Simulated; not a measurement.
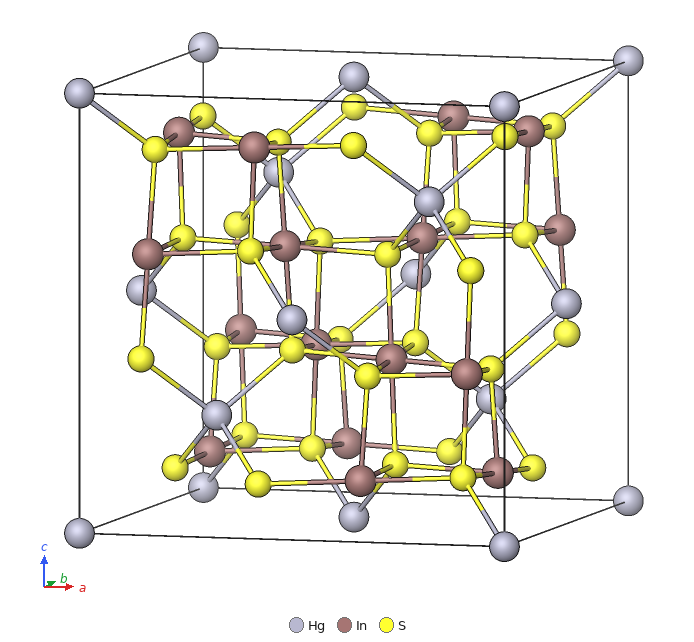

This ball-and-stick model is shown slightly off an axis. One conventional unit cell is framed, with atoms on its boundary repeated. Cell: a = 10.70 Å, b = 10.70 Å, c = 10.70 Å, α = 90.00°, β = 90.00°, γ = 90.00°.

Provenance: a structure as deposited in the Crystallography Open Database, scaled to 97.0 % of the listed volume; not relaxed. It went into a calculation with the program.

> What structure is drawn here?

The formula is In₂HgS₄. It is face-centred cubic, space group Fd-3m (No. 227). Its structure type: spinel. Atoms per cell: 56 (16 In, 8 Hg, 32 S). About every Hg there are four S in a tetrahedral arrangement at about 2.6 Å. Each In atom has six S in a distorted octahedral arrangement at about 2.5 Å around it. Each S atom is coordinated by three In and one Hg in a distorted tetrahedral arrangement (about 2.5 Å to In, 2.6 Å to Hg). The bonds build a three-dimensional framework.

Calculation details: DFT, PAW plane waves, r2SCAN; 500 eV cutoff, k-points about 0.25 Å⁻¹ apart, Fermi-Dirac smearing of 0.035 eV, no spin polarisation.

> What does the calculation say: metal or gapped?

A semiconductor at this level, with a gap of 1.31 eV on the k-mesh.

> What are the atomic charges by Bader's partition?

In +1.49 e; Hg +0.63 e; S -0.90 e.

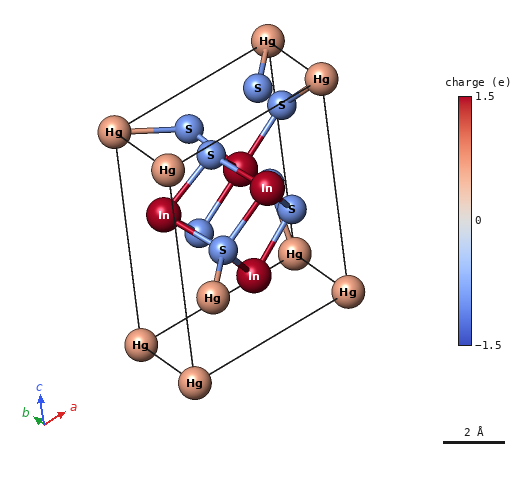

The atoms coloured by those charges. The run's cell of 14 atoms is drawn, so axes and origin can differ from the first picture.

> Has the structure come to rest?

No. The largest force is 1.20 eV/Å, on S. The pressure is 7.1 GPa, so the cell would expand.

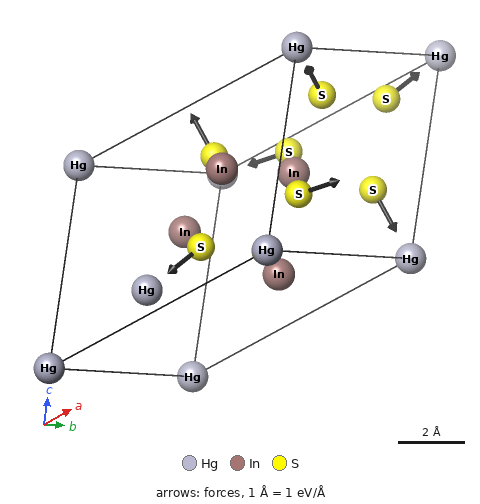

The forces as arrows. The run's cell of 14 atoms is drawn, so axes and origin can differ from the first picture.

Run time: the run behind this (14 atoms in its input) took 3.3 min of wall time on one thread (processor not recorded). The program was a development build.
